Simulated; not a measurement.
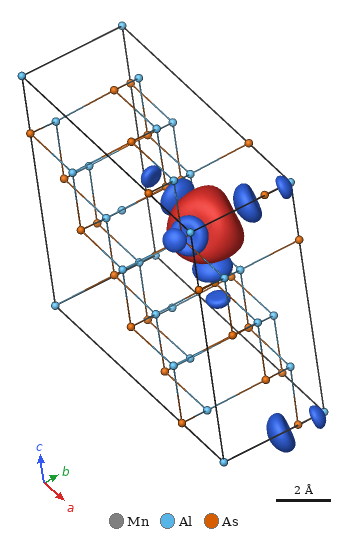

Figure 1: MnAl₁₅As₁₆ (cell charge +1, with a compensating background) (cell with a defect). Isosurfaces of the spin density (up minus down) at +0.02 (red) and −0.02 e/Å³ (blue), seen slightly off an axis. Sticks mark near contacts.

Spin-polarised.

Method: DFT PBE, scalar-relativistic, plane waves, PAW.

```xyz
32
Lattice="-5.7279 -5.7279 5.7279 5.7279 5.7279 5.7279 -5.7279 5.7279 -5.7279" Properties=species:S:1:pos:R:3 pbc="T T T"
Mn   -5.7276    2.8619    2.8644
Al   -0.0222    5.7135    0.0045
Al   -2.8754    2.8846    5.7173
Al    0.0013    2.8627    2.8654
Al   -2.8669    0.0111    8.5712
Al    0.0000    2.8618    8.5937
Al   -0.0222    0.0116    5.7265
Al   -2.8506    8.5680   -0.0103
Al  -11.4315    0.0116    0.0046
Al   -2.8506   -2.8436    5.7417
Al   -2.8578    5.7393    2.8878
Al   -0.0001    8.5899    2.8658
Al   -2.8683    5.7113   -2.8397
Al    0.0242    5.7132    5.7265
Al   -2.8749    2.8402    0.0149
Al   -2.8591   -0.0147    2.8429
As   -7.1272    4.2927    4.2662
As   -1.4290    7.1565    1.4317
As    1.4297   10.0232    1.4319
As   -1.4316    4.2965    4.2964
As   -4.2969    1.4290   -1.4283
As   -1.4419    4.2818   -1.4205
As   -1.4419    1.4421    7.1519
As    1.4427    4.2817    7.1526
As   -1.4315    1.4278    1.4358
As    1.4348    4.2965    1.4353
As  -10.0121    1.4422   -1.4214
As   -7.1572    4.2968   -1.4283
As   -4.2935    7.1562   -1.4325
As   -7.1295    1.4295    1.4659
As   -4.3261    4.2940    1.4656
As   -4.3265    1.4320    4.2655
```

Q: Describe the spin distribution.

A: The largest spin moments sit on Mn: +3.2 μB in one cell of 32 atoms, with smaller moments on other sites: As (up to −0.07 μB): a single local moment. The cell of the calculation (32 atoms) carries 3.0 μB of net spin moment.

Cost: the PBE relaxation behind this (32 atoms in its input) needed 61 s of wall time on 4 threads of Intel Xeon 6975P-C (Granite Rapids), with a peak memory of 3.1 GiB. The command was `dft run input.yaml --threads 4 --pin off --max-ram 10240MiB --backend cpu --events-out ev --progress --plain --runs-dir out`. The host was shared with other jobs. The program was a development build.
